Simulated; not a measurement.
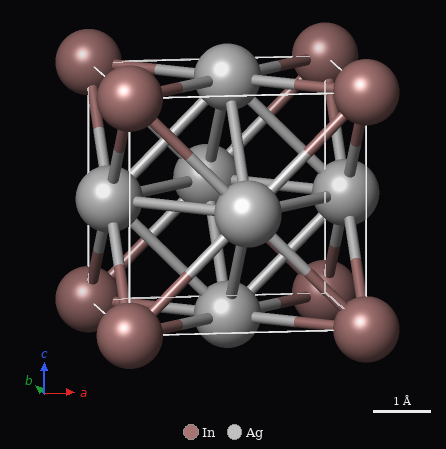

The crystal in a ball-and-stick representation, seen from a general direction. Lines trace the edges of the conventional unit cell.

InAg$_{3}$, space group Pm-3m (No. 221), a = 4.26 Å, b = 4.26 Å, c = 4.26 Å, α = 90.00°, β = 90.00°, γ = 90.00°.

The numbers come from an electronic-structure code, DFT PBE, scalar-relativistic, plane waves, PAW, using a basis cut at 420 eV, 8×8×8 k-points, Gaussian smearing of 0.05 eV, no spin polarisation.

**Is the electronic structure metallic or gapped?**

A metal: bands cross the Fermi level.

**What is the computed pressure?**

The computed pressure is -1.4 GPa (stretched: it would shrink).

The cell started as a structure as deposited in the Crystallography Open Database. The cell was then strained or its atoms displaced on purpose. It went into a calculation with the program.

Timing: the PBE single point behind this (4 atoms in its input) took 1.2 s of wall time on 4 threads of Arm Neoverse V2, with a peak memory of 0.42 GiB. The host was shared, so the time is rough. The program was a development build.
